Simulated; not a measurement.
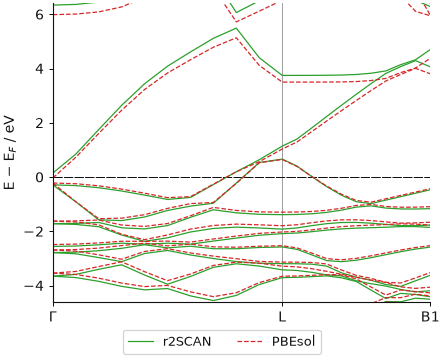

Band structures of PtCu, space group R-3m, 2 atoms in the primitive cell (a = 2.725 Å, c = 12.733 Å (hexagonal axes)), by two methods on the same cell. Each is counted from its own Fermi level.

What changes from one method to the other?

Both give a metal. Levels within 1 eV of the Fermi level differ by 0.05 eV on average and by 0.18 eV at most (at Γ). Filled levels 1 to 5 eV under it lie 0.09 eV higher on average in PBEsol than in r2SCAN.

Settings. r2SCAN: all-electron LAPW, no spin polarisation, no spin-orbit coupling, 11×11×11 k mesh, Fermi-Dirac smearing of 0.05 eV. PBEsol: all-electron LAPW, no spin polarisation, no spin-orbit coupling, 11×11×11 k mesh, Fermi-Dirac smearing of 0.05 eV.

In reduced coordinates of the cell that was run, L is (0.5, 0, 0) and B1 is (0.5, 0.19, −0.19). The cell is at −0 GPa in r2SCAN and −4 GPa in PBEsol. Spin-orbit coupling is left out, which matters for Pt. The cell comes from a database of computed structures, and whether it is the stable form of this composition wasn't checked.

Wall times with 2 atoms in the input: PBEsol band structure, 84 s on one thread of Intel Xeon at 2.7 GHz; r2SCAN band structure, 97 s on one thread of Intel Xeon Platinum 8375C (Ice Lake). The times give a sense of scale, and aren't a controlled comparison. The hosts were shared with other jobs. The program was a development build.
